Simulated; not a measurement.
**Field-gradient calculation, with input and output: SiO₂ (part 1 of 2)**

The run: field-gradient calculation of SiO₂ (18 atoms in the cell). Method and program: DFT, PBE, plane-wave PAW, default files, scalar-relativistic, no spin polarisation.

The structure derives from a Materials Project entry. Figures and captions count atoms from 1; the log counts them from 0 in places.

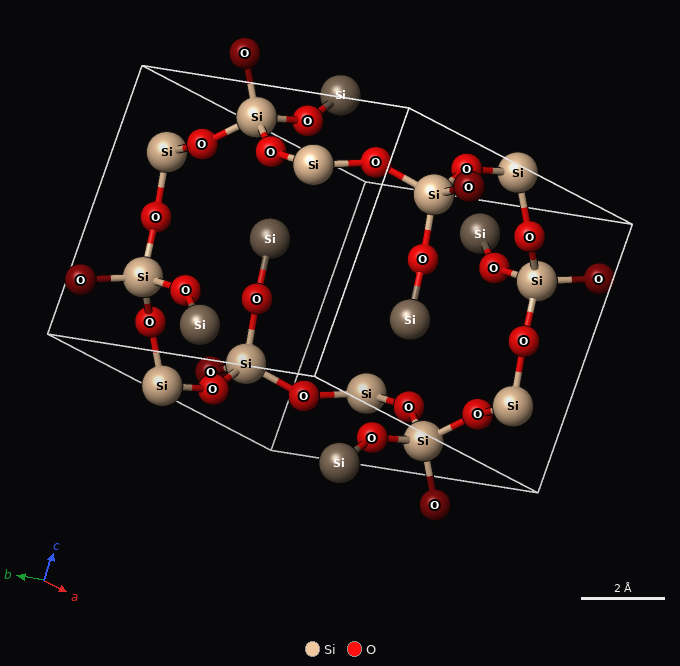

**Figure 1.** The structure as given in the input (ball-and-stick view of the cell of the calculation, seen at an oblique angle; neighbours outside the cell are drawn fainter).

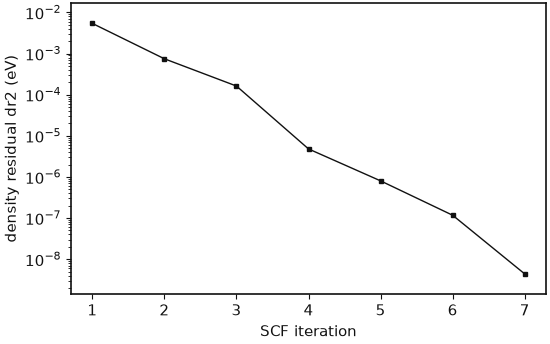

**Figure 2.** Convergence of the self-consistent field: density residual dr2 against the SCF iteration. The residual falls at every step.

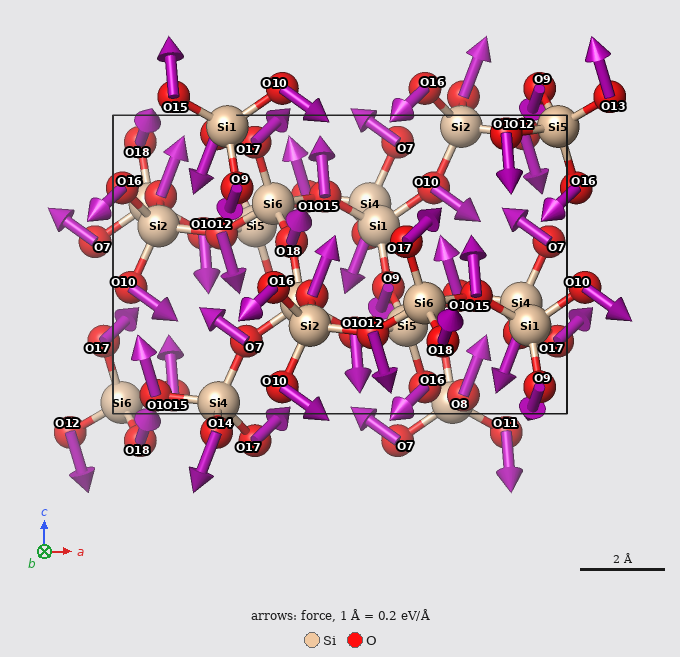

**Figure 3.** Forces on the atoms as pink arrows (ball-and-stick view of the cell 3 times as large as that of the calculation, set on its symmetry axes, along the b axis; bonded neighbours outside the cell are drawn too; atoms are numbered from 1 in the order of the input). The largest act on O8, O11, O12, O13, O14, O15 (0.31 eV/Å); O7, O9, O10, O16, O17, O18 (0.29 eV/Å). The geometry is not a stationary point of this energy.

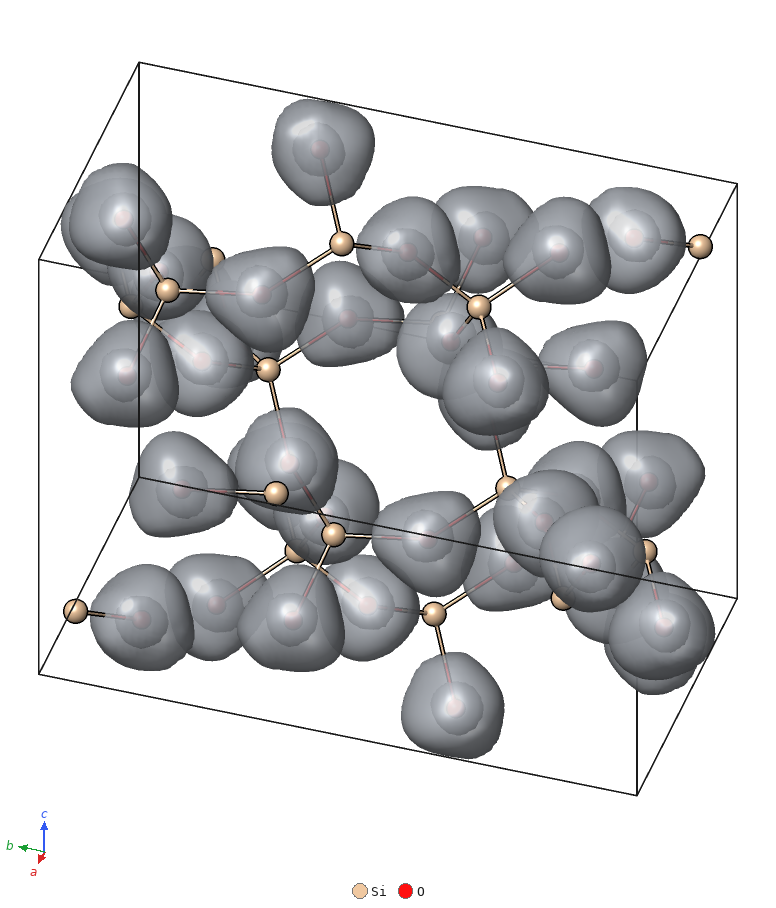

**Figure 4.** Isosurface of the electron localisation function at 0.75 (grey), seen at an oblique angle. Only the valence region is drawn (cores and ρ < 0.01 e/Å³ removed). Sticks mark near contacts. The outline is the cell set on symmetry axes. Core electrons are frozen (PAW), so the fields are smoothed inside the atomic spheres.

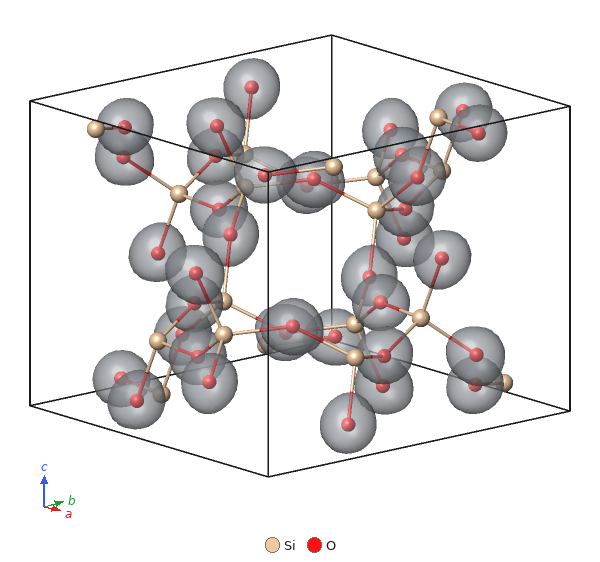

**Figure 5.** Isosurface of the valence pseudo-density at 1.5 e/Å³ (grey), seen slightly off an axis. Sticks mark near contacts. The outline is the cell set on symmetry axes. At this value the density breaks into separate islands; it holds about 50 % of the electrons treated as valence. It is pinched off along the Si–O (1.61 Å) contacts. On the grid the lowest density along these lines, outside the cores, is 1.1 e/Å³ (Si–O, 1.61 Å).

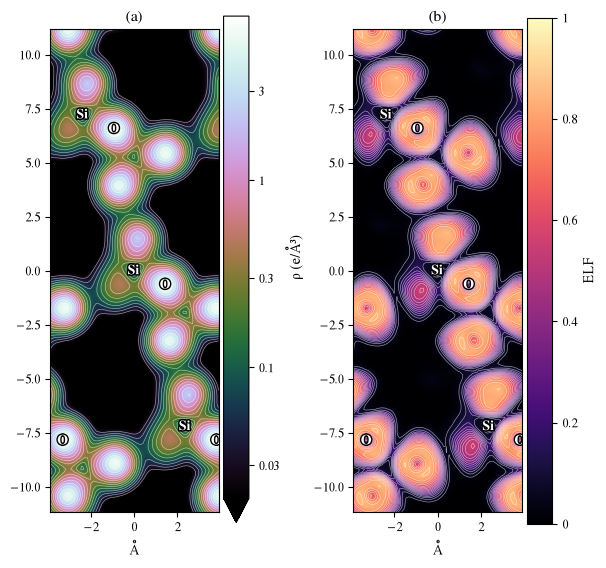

**Figure 6.** (a) valence electron density; (b) electron localisation function on the (110) plane of the conventional cell. Atoms in the plane: Si and O. Si–O (1.61 Å): the density is about 1.3 e/Å³ at the midpoint; the ELF peaks at about 0.85 between the atoms, which marks a polar covalent bond. The density dies away to nearly zero in the voids.

These pictures come from the run below.

**Input**
```yaml
crystal:
  lattice:
    - [6.2458945477, 3.6060688984, 2.3708512724]
    - [-6.2458945477, 3.6060688984, 2.3708512724]
    - [0.0, -7.2121377969, 2.3708512724]
  atoms:
    - { symbol: Si, position: [0.21438067, 0.72974754, 0.94299769] }
    - { symbol: Si, position: [0.72974754, 0.94299769, 0.21438067] }
    - { symbol: Si, position: [0.78561933, 0.27025246, 0.05700231] }
    - { symbol: Si, position: [0.27025246, 0.05700231, 0.78561933] }
    - { symbol: Si, position: [0.94299769, 0.21438067, 0.72974754] }
    - { symbol: Si, position: [0.05700231, 0.78561933, 0.27025246] }
    - { symbol: O, position: [0.5369346, 0.22270739, 0.97002496] }
    - { symbol: O, position: [0.83420903, 0.1565717, 0.19610937] }
    - { symbol: O, position: [0.02997504, 0.4630654, 0.77729261] }
    - { symbol: O, position: [0.4630654, 0.77729261, 0.02997504] }
    - { symbol: O, position: [0.80389063, 0.16579097, 0.8434283] }
    - { symbol: O, position: [0.8434283, 0.80389063, 0.16579097] }
    - { symbol: O, position: [0.1565717, 0.19610937, 0.83420903] }
    - { symbol: O, position: [0.16579097, 0.8434283, 0.80389063] }
    - { symbol: O, position: [0.19610937, 0.83420903, 0.1565717] }
    - { symbol: O, position: [0.77729261, 0.02997504, 0.4630654] }
    - { symbol: O, position: [0.22270739, 0.97002496, 0.5369346] }
    - { symbol: O, position: [0.97002496, 0.5369346, 0.22270739] }
kpoints:
  mp_grid: { grid: [4, 4, 4] }
scf:
  occupations: { method: fermi_dirac, width: 0.02 }
hamiltonian:
  xc: pbe
  pseudopotentials: { kind: paw }
output:
  forces: true
  stress: true
  populations: true
  efg: { quadrupole_moments_barn: { O: -0.02558 }, contact_densities: true }
  write_density: true
  write_potential: true
  elf: true
  volumetric_format: npy
```

Run as:
```bash
dft run input.yaml --threads 1 --pin off --max-ram 2560MiB --backend cpu --events-out ev --progress --plain --runs-dir out
```

**What the program printed**
```
Engine: dft, x86_64-unknown-linux-gnu
Pseudopotentials: kind: paw
Pseudopotential: Si, paw, valence charge 4, recommended cutoff 420 eV (normal), Si.paw
Pseudopotential: O, paw, valence charge 6, recommended cutoff 420 eV (normal), O.paw
Functional definition: PBE
  parameter kappa = 0.804
  parameter beta = 0.06672455060314922
  exchange = pbe_x(kappa = kappa, mu = beta*pi^2/3)
  correlation = pbe_c(beta = beta)
Crystal: 18 atoms, lattice volume = 320.394 Å³
Basis set: ecut = 420 eV, 6247 PW (Γ), exchange–correlation on 108×108×108 points (8 copies of the dense FFT grid, shifted against one another)
Bands: 66, of which v1, the nominal top of the filled ones, is band 48 counted from 1 (47 counted from 0)
Symmetry: 6 space group operations
Space group: R-3 (ITA 148), of the structure as read, at distance tolerance 6.8e-5 Å
k-points: 14 of 64
Non-local potential: Si, projectors of the file, l = 0: 2, l = 1: 2, l = 2: 2
Non-local potential: O, projectors of the file, l = 0: 2, l = 1: 2, l = 2: 1
PAW form: soft (Blöchl's): semilocal exchange-correlation on the pseudo side does not see the compensation charge
PAW one-centre angular grid: Si, 110 points (default); XC on 64 Gauss nodes
PAW one-centre angular grid: O, 110 points (default); XC on 64 Gauss nodes
Initial density: superposition of atomic densities (neutral atoms: chi_scale 0, normalization atom), corrected by the library's trained network
Initial wavefunctions: pseudopotential atomic-orbital guess
Functional: x = pbe(κ = 0.804, μ = 0.2195149727645171), c = pbe(β = 0.06672455060314922)
SCF iter   1: F=—  HF=-10644.386283 eV  |F-HF|=—  |Δ(HF+E_count)|=         —  Δρ=1.48e-3  dr2=5.40e-3  ethr=1.77e-3  ⟨swp⟩=7.7  Hψ=4850  notcnv=0  defer=32
preconditioner: auto → Resta (q_TF=auto, 2.232 Å⁻¹)  ε∞=2.5  [insulator: Δε(μ)=5.740 eV  Ē_g=16.494 eV  σ=0.020 eV  W_gap=1.00  n_scr=54 (ndim 8)  ℏωp=20.3 eV  f_vac=0.354  D(μ)=0.00/eV (n_scr^D=0)  ε∞_Penn≈2.5  vacuum switching on, ρ_ref=2.0e-2 e/Å³]
SCF iter   2: F=—  HF=-10644.388849 eV  |F-HF|=—  |Δ(HF+E_count)|=   2.57e-3  Δρ=6.02e-4  dr2=7.45e-4  ethr=5.62e-6  ⟨swp⟩=3.1  Hψ=1739  notcnv=0  defer=178
SCF iter   3: F=—  HF=-10644.390678 eV  |F-HF|=—  |Δ(HF+E_count)|=   1.83e-3  Δρ=2.22e-4  dr2=1.62e-4  ethr=7.76e-7  ⟨swp⟩=3.2  Hψ=1391  notcnv=0  defer=178
SCF iter   4: F=—  HF=-10644.391018 eV  |F-HF|=—  |Δ(HF+E_count)|=   3.40e-4  Δρ=4.30e-5  dr2=4.79e-6  ethr=1.69e-7  ⟨swp⟩=3.1  Hψ=1373  notcnv=0  defer=178
SCF iter   5: F=—  HF=-10644.390809 eV  |F-HF|=—  |Δ(HF+E_count)|=   2.09e-4  Δρ=1.92e-5  dr2=8.02e-7  ethr=4.99e-9  ⟨swp⟩=2.1  Hψ=1595  notcnv=0  defer=178
SCF iter   6: F=—  HF=-10644.390809 eV  |F-HF|=—  |Δ(HF+E_count)|=   7.73e-9  Δρ=7.27e-6  dr2=1.17e-7  ethr=8.35e-10  ⟨swp⟩=2.0  Hψ=1386  notcnv=0  defer=178
SCF iter   7: F=-10644.390809 eV  HF=-10644.390809 eV  |F-HF|=3.53e-10  |Δ(HF+E_count)|=   3.16e-9  Δρ=1.43e-6  dr2=4.38e-9  ethr=1.04e-10  ⟨swp⟩=19.1  Hψ=7616  notcnv=0
SCF 1 converged in 7 iterations: F = -10644.390809 eV  dr2 = 4.38e-9
  greatest PAW one-centre occupation: 0.862 electrons in one spin orbital (limit 2), on the O atom at site 14 (counted from 0), in its partial waves of l = 0
WARN: The output density's exchange-correlation potential varies sharply where the density is thin. Do not read a vacuum level from v_tot or v_xc, or from such a field of the output density. On a cell that repeats whose density bears no net charge and no dipole along the vacuum's axis use v_es (v_loc + v_h of the components); under efield.dipole_correction with no amplitude use v_es + v_field, which holds any external_charges[].barrier, or the levels of the report's work_function block, which leave it out; under a non-zero efield.amplitude the vacuum is tilted and has no level; on a cell that repeats and bears such a dipole with no correction it is tilted too, and efield.dipole_correction with no amplitude gives each side of its ramp a level where efield: is served; in a cell that repeats whose density bears a net charge (total_charge, or a fill off its count) it is curved and has none; of a slab under crystal.periodic whose density bears no net charge use v_es, which has a level on each side, short of where the two are joined; of another it falls or rises all the way out and has none; of a slab beside external_charges read slab_vacuum_level instead, which it has where they leave it neutral. The grid or the basis barely resolves most such structure, and the values can differ between equally converged runs; as a rule a tighter scf.convergence.dr2_threshold does not remove it. Where the density itself ripples (under the LDA too) a higher basis.ecutwfc lessens it. The files hold the spikes' plane waves up to the density's cutoff. Files: v_tot_of_output_density and the like, and their columns of v_z.tsv (output.write_potential); v_xc_of_output_density and the like, and their columns of v_comp_z.tsv (output.write_potential_components). Measured: with its Gaussian average of σ = 0.25 Å subtracted twice, the exchange-correlation potential is over 0.1 eV at 2109 of the grid points where the equally averaged density (valence and model cores) is under 1e-3 e/Å³, and 1.44 eV at the most among them, at an averaged density of 3.5e-5 e/Å³. The input density's (outcome.potential() and, of a run that writes arrays, v_tot and v_xc) is over 0.1 eV, so measured, at 2097 points of its own thin density, 1.34 eV at the most. See output.write_potential in the manual, Limitations
SCF converged after 7 iterations
Free energy (F): -10644.390809 eV
Harris-Foulkes:  -10644.390809 eV  (|F-HF|=3.53e-10)
Internal energy: -10644.390809 eV  (E = F + TS)
E sigma→0 (E₀):  -10644.390809 eV
Fermi energy:    2.453188 eV
--- Per-component energies (eV) ---
  E_band       = -700.068155
  E_kinetic    = 2418.496959
  E_local      = -9013.612685  (includes V_loc(G=0)·N_el)
  E_nonlocal   = 722.181210
  E_hartree    = 3528.247753
  E_xc         = -1225.940417
  E_vxc        = -1422.954523  (∫ρ·V_xc dr)
  E_paw        = -4988.528618  (= ΣΔE_a)
  E_vpaw       = -460.707223  (= ΣTr[D̂ρ^β])
  E_aug_tail   = 0.031297  (compensation charges beyond the density's cutoff)
  E_ewald      = -2085.266309
  E_smearing   = -0.000000  (= −TS)
  E_closure    = 0.000000  (closes the sum)
  Σ components = -10644.390809   (vs F -10644.390809, Δ=0.00e0)
--- Forces (eV/Å), atoms counted from 1 ---
  atom   1  Si     0.00350317    -0.03719805     0.01587708
  atom   2  Si    -0.03396604     0.01556519     0.01587708
  atom   3  Si    -0.00350317     0.03719805    -0.01587708
  atom   4  Si     0.03396604    -0.01556519    -0.01587708
  atom   5  Si     0.03046287     0.02163286     0.01587708
  atom   6  Si    -0.03046287    -0.02163286    -0.01587708
  atom   7  O     -0.22842659    -0.05648214     0.16231924
  atom   8  O      0.11498179     0.02421225     0.29119770
  atom   9  O     -0.16312826     0.16958216    -0.16231924
  atom  10  O      0.22842659     0.05648214    -0.16231924
  atom  11  O      0.07845932    -0.08747103    -0.29119770
  atom  12  O      0.03652247     0.11168328    -0.29119770
  atom  13  O     -0.03652247    -0.11168328     0.29119770
  atom  14  O     -0.11498179    -0.02421225    -0.29119770
  atom  15  O     -0.07845932     0.08747103     0.29119770
  atom  16  O     -0.06529833    -0.22606430    -0.16231924
  atom  17  O      0.06529833     0.22606430     0.16231924
  atom  18  O      0.16312826    -0.16958216     0.16231924
  max |Σ_I F_I| component: 8.33e-17 eV/Å
--- Stress (GPa, compression-positive) ---
        3.644771      -0.000002      -0.000000
        0.000002       3.644771      -0.000000
       -0.000000      -0.000000       3.672504
  P = ⅓ Tr σ = 3.6540 GPa (36.540 kbar)
```

Timing: the run behind this (18 atoms in its input) took 13 s on one thread of Intel Xeon 6975P-C (Granite Rapids). The host was shared with other jobs. The program was a development build.
